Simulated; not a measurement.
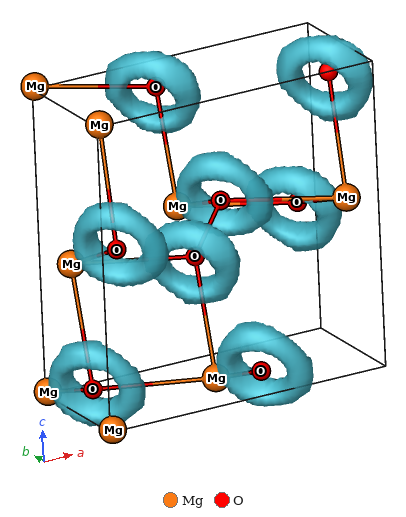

Figure 1: MgO2. Isosurface of the ELF at 0.85 (cyan), seen slightly off an axis. Only the valence region is drawn (cores and ρ < 0.01 e/Å³ removed). Sticks mark near contacts.

Space group P1; a structure from a database of computed crystals, not necessarily the ambient phase; changed on purpose from its base cell (all atoms moved at random (sigma 0.03 A a component)); not relaxed (largest force 0.9 eV/Å); computed pressure about −9 GPa in this cell.

Theory: DFT LDA, scalar-relativistic, plane waves, PAW.

In a PAW calculation such maps are meaningful between the atoms, not at the nuclei.

```
Mg O
1.0
     0.00000   -3.70604   -3.49398
    -3.20952    1.85302   -3.49398
     3.20952    1.85302   -3.49398
Mg O
4 8
Direct
  0.00880 0.99803 0.00798
  0.99798 0.49627 0.49133
  0.50070 0.99116 0.50927
  0.50062 0.49587 0.00830
  0.56315 0.57575 0.56618
  0.56897 0.07287 0.06911
  0.07517 0.57722 0.05323
  0.06856 0.07444 0.57608
  0.43025 0.43055 0.42996
  0.42910 0.93100 0.92410
  0.93774 0.42878 0.92554
  0.91897 0.92806 0.43892
```

### Describe the localisation domains.

The ELF exceeds this value in eight regions wrapped around O (the valence shell of each), counted in one cell of 12 atoms. Any copies at cell faces, edges or corners count once.

Values along the shortest contacts:
O–O (1.45 Å): the ELF peaks at about 0.75 between the atoms. Mg–O (2.04 Å): the ELF peaks at about 0.90 in the valence shell of O, 0.7 Å from its nucleus, and is about 0.35 at the midpoint (a closed-shell, largely ionic contact).

Cost: the LDA single point behind this (12 atoms in its input) needed 59 s (wall time) on 2 threads of Arm Neoverse V1, with a peak memory of 0.71 GiB. Launch command: `dft run input.yaml --threads 2 --pin off --max-ram 5120MiB --backend cpu --events-out ev --progress --plain --runs-dir out`. The host was shared with other jobs. The program was a development build.
